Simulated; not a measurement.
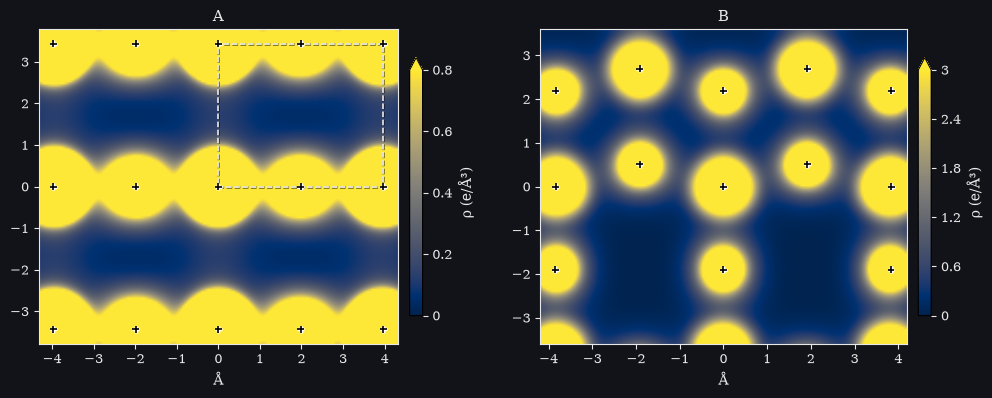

The valence charge density (pseudo) of 2 systems, each on a plane through atoms (crosses mark nuclei in the plane).

These are results of an electronic-structure code, Kohn-Sham DFT of a periodic cell, PBEsol, built-in PAW, not measurements.

System 1: Ta$_{2}$O$_{5}$, the (010) plane of the conventional cell. Space group P-1; a structure from a database of computed crystals, not necessarily the ambient phase.

```
CELL_PARAMETERS angstrom
3.82886 0.00492 -0.27131
-0.00349 3.86991 0.02097
-1.44084 -0.06649 6.61281
ATOMIC_POSITIONS crystal
Ta 0.35333 0.97900 0.20763
Ta 0.64667 0.02100 0.79237
O 0.49998 0.00000 0.50001
O 0.81427 0.99880 0.12963
O 0.18577 0.00120 0.87038
O 0.34908 0.49373 0.20128
O 0.65103 0.50626 0.79875
```

System 2: HfN, the (11̄0) plane of the conventional cell. Space group P6/mmm; a generated structure, not necessarily the stable one; computed pressure about −3 GPa in this cell.

Question: Match each panel to its system.

Answer: Panel A is system 2, HfN: the plane holds Hf and N. Hf–N (1.98 Å): the density is about 1.1 e/Å³ at the midpoint, with its minimum of 1 e/Å³ about 1.1 Å from Hf. Panel B is system 1, Ta$_{2}$O$_{5}$: the plane holds Ta and O. Ta–O (1.90 Å): ρ is about 1.1 e/Å³ halfway.

Wall time of the runs: PBEsol band structure (2 atoms), 2.8 s on 2 threads of Arm Neoverse V1; PBEsol cell relaxation (7 atoms), 5.6 min on 4 threads of Arm Neoverse V2. This isn't a like-for-like benchmark. The hosts were shared with other jobs. The program was a development build.
